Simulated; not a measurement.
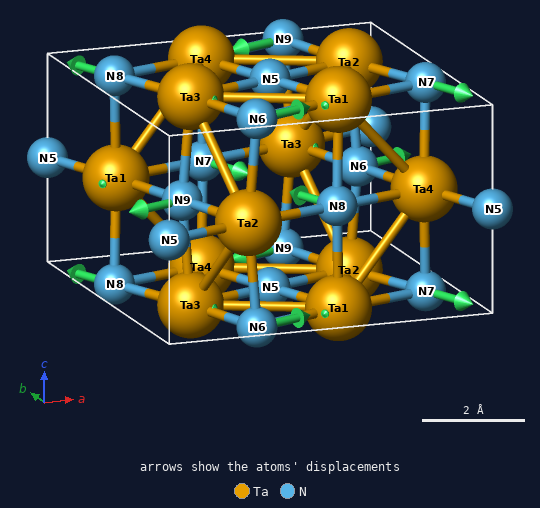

One vibrational mode of a crystal of Ta$_{4}$N$_{5}$ at the zone centre. The green arrows are the displacements of the atoms (eigenvector over the root of the mass), of arbitrary overall length and sign. Style: ball-and-stick. Shown: the conventional cell (2 times the calculation's cell), slightly off an axis. Lengths and directions refer to the drawn axes.

Computed with DFT PBEsol, scalar-relativistic, plane waves, PAW.

Input
```yaml
crystal:
  lattice:
    - [-3.4125865017, 3.4125865017, 2.1281065096]
    - [3.4125865017, -3.4125865017, 2.1281065096]
    - [3.4125865017, 3.4125865017, -2.1281065096]
  atoms:
    - { symbol: Ta, position: [0.7845897455, 0.6048378001, 0.3894275457] }
    - { symbol: Ta, position: [0.3951621999, 0.7845897455, 0.1797519454] }
    - { symbol: Ta, position: [0.6048378001, 0.2154102545, 0.8202480546] }
    - { symbol: Ta, position: [0.2154102545, 0.3951621999, 0.6105724543] }
    - { symbol: "N", position: [0.5, 0.5, 0.0] }
    - { symbol: "N", position: [0.9080820589, 0.3061156909, 0.2141977498] }
    - { symbol: "N", position: [0.6938843091, 0.9080820589, 0.601966368] }
    - { symbol: "N", position: [0.3061156909, 0.0919179411, 0.398033632] }
    - { symbol: "N", position: [0.0919179411, 0.6938843091, 0.7858022502] }
basis:
  ecutwfc: 420
kpoints:
  mp_grid: { grid: [10, 10, 10] }
hamiltonian:
  xc: pbesol
scf:
  occupations: { method: fermi_dirac, width: 0.15 }
output:
  eigenvalues: true
phonons:
  method: dfpt
  eigenvectors: true
```

Launched with:
```bash
dft run input.yaml --threads 4 --pin off --max-ram 12288MiB --backend cpu --events-out ev --progress --plain --runs-dir out
```

The frequencies depend somewhat on the k-mesh and the smearing.

Q: Describe the mode and give its frequency.

A: This is the B_g mode at 431 cm⁻¹, optical level 9 of 17, counted from below (close levels taken together), Raman-active by symmetry. The N (2b) atoms stay at rest; atoms of one kind move against one another, with no net shift of any sublattice; it stretches the N–Ta bonds (2.21 Å); the kinetic energy is shared as N 95 %, Ta 5 %.

Cost: the PBEsol phonon run behind this took 2.2 min of wall time on 4 threads of AMD EPYC 9R45 (Zen 5), with a peak memory of 4.1 GiB. The host was shared, and the program was a development build.
